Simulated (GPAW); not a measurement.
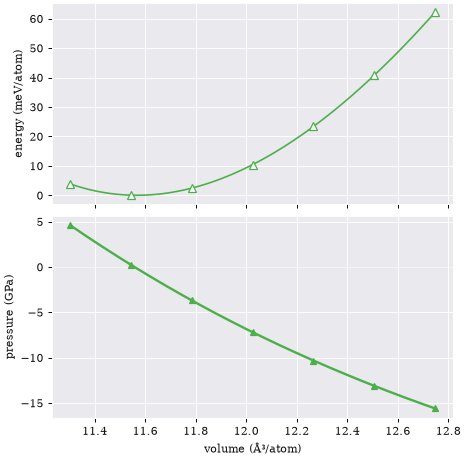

The picture above shows the energy and pressure against volume for MnO₂, space group P6_3/mmc (No. 194).

Cell as given: a = 2.855 Å, b = 2.855 Å, c = 10.222 Å, α = 90.00°, β = 90.00°, γ = 120.00°; 6 atoms.

How it was computed, with GPAW 26.7.0: PAW DFT in plane waves, on a grid or in atomic orbitals, collinear spins; energies at scaled volumes of the given cell, shape and fractions fixed, counted from the fit's minimum, third-order Birch-Murnaghan fit. Level: LDA, collinear spin.

k mesh 7×7×2; occupations Fermi–Dirac; smearing width 0.05 eV; potentials GPAW PAW data sets (gpaw data 1.2.1); wave cutoff 800 eV; program settings basis pw.

> Give the fitted equation-of-state parameters.

A third-order Birch–Murnaghan fit gives V0 = 11.57 Å³/atom, B0 = 197 GPa and B′ = 4.4.

> Read off the course of the pressure.

It falls from 4.58 GPa at volume 11.30 Å³/atom to −15.60 GPa at 12.75 Å³/atom, and changes sign near 11.56 Å³/atom.

Note: the atomic fractions, and in a volume scan the shape, are frozen while scaling, which makes layered, chain and framework solids too stiff.

The computed values:

| volume (Å³/atom) | energy (meV/atom) | pressure (GPa) |
| --- | --- | --- |
| 11.30 | 3.82 | 4.58 |
| 11.54 | 0.03 | 0.22 |
| 11.79 | 2.45 | −3.70 |
| 12.03 | 10.44 | −7.20 |
| 12.27 | 23.39 | −10.32 |
| 12.51 | 40.78 | −13.11 |
| 12.75 | 62.16 | −15.60 |

The LDA equation of state behind this (6 atoms in its input) took 4.4 min of wall time on 4 MPI ranks of Arm Neoverse V1. The host was shared with other jobs, which can slow a run.
